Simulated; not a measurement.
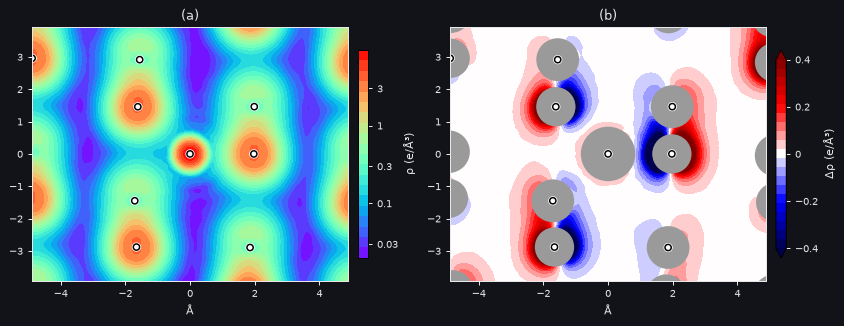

A point defect in BN, in a 64-site supercell (relaxed): (a) valence pseudo-density and (b) its difference from the perfect crystal, on a plane through the defect site (centre) and two of its neighbours; periodic copies of the defect may show near the edges. Circles mark nuclei; grey discs cover the cores in (b).

Host space group R3m; k mesh 3×3×3, Gaussian smearing of 0.05 eV; spin-polarised. The host cell comes from a database of computed structures, not from a measurement. Periodic copies of the defect are only 8.9 Å apart, so its states may overlap. The defect started at one place with small seeded moments; other sites and spin states weren't tried.

These are results of DFT PBE, scalar-relativistic, plane waves, PAW, not measurements.

Q: Which defect is it: interstitial H, a boron vacancy or interstitial Li?

A: Interstitial Li: the cell holds an extra atom off the host sites. Counted by group (filled d shells left out), the cell holds 1 valence electron more than the perfect one, and no moment. The electron count is odd, yet no moment remains: both spins share partly filled bands (by smearing, or filled at some k-points only), which isn't shown to be the ground state.

Timing: 3 timed runs behind this (inputs of 64 to 65 atoms) needed 17 s to 16 min of wall time each, on 4 threads of Intel Xeon at 2.7 GHz. Launch command: `dft run input.yaml --threads 4 --pin off --max-ram 10240MiB --backend cpu --events-out ev --progress --plain --runs-dir out`. The machines were shared with other jobs. The program was a development build.
